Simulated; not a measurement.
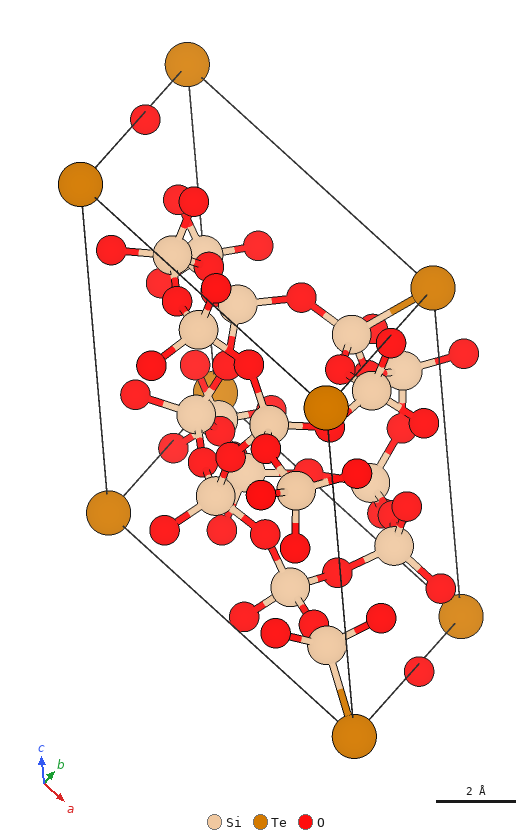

We look at a ball-and-stick model of the crystal slightly off an axis. One simulation cell is framed, with atoms on its boundary repeated. Some neighbours outside the box are added.

Describe the crystal.

- The stoichiometry is Si16TeO31.
- The cell has no symmetry but its translations (space group P1).
- Counting shared atoms by their share gives 16 Si, 1 Te, 31 O, or 48 atoms.
- Te is linked to two Si in a bent arrangement at about 2.4 Å. O is linked to two Si at about 1.6 Å.
- The bonds build a three-dimensional framework.

The model was built from a structure listed in the Materials Project, repeated into a supercell with a point defect put in. The atoms were relaxed in a fixed cell with DFT PBE, scalar-relativistic, plane waves, PAW.

Cost: the PBE relaxation behind this (48 atoms in its input) took 7.7 min on 4 threads of Intel Xeon Platinum 8581C (Emerald Rapids), with a peak memory of 2.8 GiB. The host was shared, and the program was a development build.
